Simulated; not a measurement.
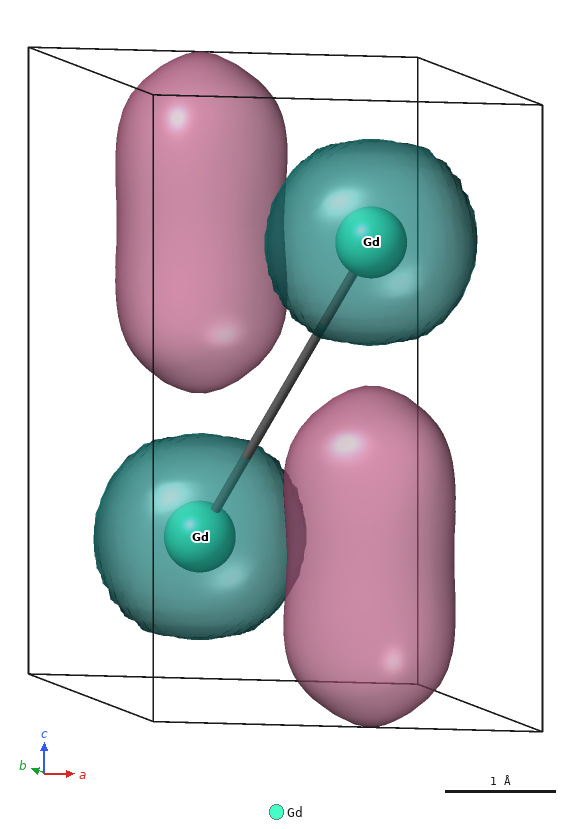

The picture shows: Gd. Isosurfaces of the spin density (up minus down) at +0.05 (teal) and −0.05 e/Å³ (pink), seen slightly off an axis. Sticks mark near contacts.

Space group P6₃/mmc; computed pressure about 4 GPa in this cell; spin-polarised.

The calculation used Kohn-Sham DFT of a periodic cell, PBE, built-in PAW.

```
Gd
1.0
     3.63600    0.00000    0.00000
    -1.81800    3.14887    0.00000
     0.00000    0.00000    5.78260
Gd
2
Cartesian
  1.8180 1.0496 4.3369
  0.0000 2.0993 1.4457
```

Where is the spin, and how is it ordered?

Answer. The largest spin moments sit on Gd: +5.9 μB (×2) in one cell of 2 atoms: parallel main moments (a ferromagnetic arrangement) in this solution. The cell of the calculation (2 atoms) carries 10.5 μB of net spin moment.

Time and hardware: the PBE single point behind this (2 atoms in its input) took 3.1 s of wall time on 2 threads of Intel Xeon 6975P-C (Granite Rapids), with a peak memory of 0.42 GiB. The host was shared with other jobs. The program was a development build.
